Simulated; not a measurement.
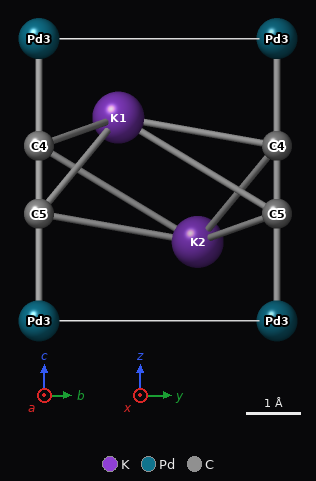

Energy scan for solid K₂PdC₂ (P-3m1), in which the ratio of the cell's length along z to its lengths across, counted as 1 for the reference, is changed at fixed volume (a c/a path), with the atoms kept at their fractional coordinates. x, y and z are the Cartesian axes of the input. The picture shows the reference cell. Style: ball-and-stick. Shown: the cell of the calculation, along the a axis.

All numbers below come from an electronic-structure code, DFT PBEsol, scalar-relativistic, plane waves, PAW. Settings: plane-wave cutoff 420 eV; k-point mesh 9 × 9 × 6; occupations gaussian; smearing width 0.05 eV; no spin polarisation. Energies (free energies at the smearing named) are counted from the cell as listed in its source, which wasn't relaxed.

Input file:
```yaml
crystal:
  lattice:
    - [5.1181840614, 0.0, 0.0]
    - [-2.5590920307, 4.4324774185, 0.0]
    - [0.0, 0.0, 5.25813718]
  atoms:
    - { symbol: K, position: [0.6666666667, 0.3333333333, 0.72019821] }
    - { symbol: K, position: [0.3333333333, 0.6666666667, 0.27980179] }
    - { symbol: Pd, position: [0.0, 0.0, 0.0] }
    - { symbol: C, position: [0.0, 0.0, 0.62019678] }
    - { symbol: C, position: [0.0, 0.0, 0.37980322] }
basis:
  ecutwfc: 420
kpoints:
  mp_grid: { grid: [9, 9, 6] }
hamiltonian:
  xc: pbesol
scf:
  occupations: { method: gaussian, width: 0.05 }
output:
  forces: true
  stress: true
  eigenvalues: true
```

Launched with:
```bash
dft run input.yaml --threads 1 --pin off --max-ram 1228MiB --backend cpu --events-out ev --progress --plain --runs-dir out
```

> Give the energy at each point (the relative ratio: 0.80, 0.85, 0.92, 0.96, 1.00, 1.05, 1.10, 1.20, 1.30).

```tsv
axial ratio over its reference value	E − E(ref) (meV/atom)
0.80	781
0.85	383
0.92	89
0.96	19
1.00	0
1.05	29
1.10	100
1.20	320
1.30	589
```

The lowest computed point lies at the relative ratio 1.00 (0 meV/atom). The distortion keeps the space group P-3m1. At the relative ratio 1.30 the cell of the drawing goes a 5.118 → 4.690 Å, b 5.118 → 4.690 Å, c 5.258 → 6.263 Å.

As a plot:

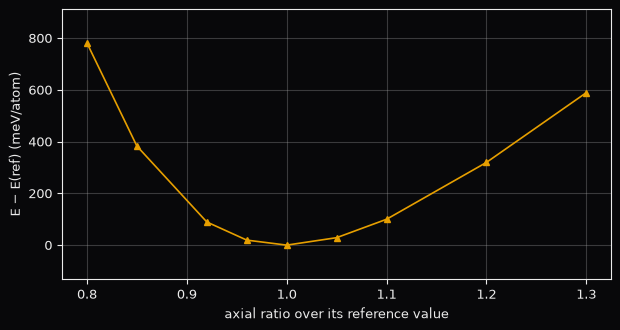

Cost: 9 of the runs behind this (PBEsol single point; inputs of 5 atoms) took 11 to 13 s of wall time each (median 12 s), on one thread (processor not recorded). The program was a development build.
